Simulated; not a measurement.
Take the following structure.

```cif
data_structure
_symmetry_space_group_name_H-M 'P 1'
_symmetry_Int_Tables_number 1
_cell_length_a 3.8718
_cell_length_b 3.8718
_cell_length_c 6.9890
_cell_angle_alpha 90.000
_cell_angle_beta 90.000
_cell_angle_gamma 120.000
_cell_volume 90.73
loop_
_atom_site_label
_atom_site_type_symbol
_atom_site_fract_x
_atom_site_fract_y
_atom_site_fract_z
_atom_site_occupancy
Sn1 Sn 0.00000 0.00000 0.00000 1
Se1 Se 0.33333 0.66667 0.22817 1
Se2 Se 0.66667 0.33333 0.77183 1
```

> Before looking at a picture, describe the arrangement of atoms.

The solid is SnSe₂. Space group P-3m1 (No. 164), lattice primitive hexagonal. Its structure type: cadmium iodide (CdI₂, 1T) type. Cell content 1 Sn, 2 Se; Z = 1. The polyhedra are SnSe6 octahedra; they share edges. Each Sn is bonded to six Se in an octahedral arrangement at 2.75 Å. Se bonds to three Sn in a trigonal pyramidal arrangement at 2.75 Å. The contacts within bonding distance build SnSe2 layers parallel to (001).

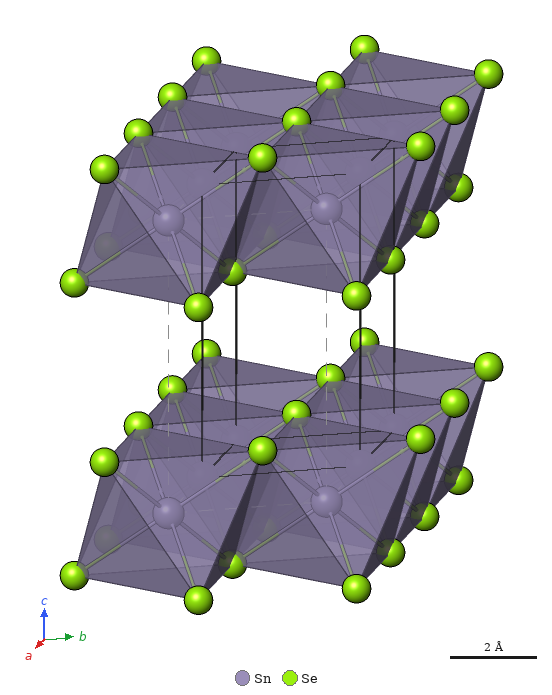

Crystal structure, polyhedral style, seen slightly off an axis. Shown are 2×1×1 repeats of the conventional unit cell, one of them outlined in solid lines. Some neighbours outside the box are added. Colours: tin purple, selenium green.

Provenance: a structure as deposited in the Crystallography Open Database. Earlier steps of the study may have refined or changed the cell and positions. It was the input of a calculation with the program.

Cost: a run of the PBE phonon calculation behind this took 12 min of wall time on one thread of Arm Neoverse V2, with a peak memory of 1.8 GiB. Command: `dft run input.yaml --threads 1 --pin off --max-ram 2560MiB --backend cpu --events-out ev --progress --plain --runs-dir out`. The host was shared with other jobs. The program was a development build.
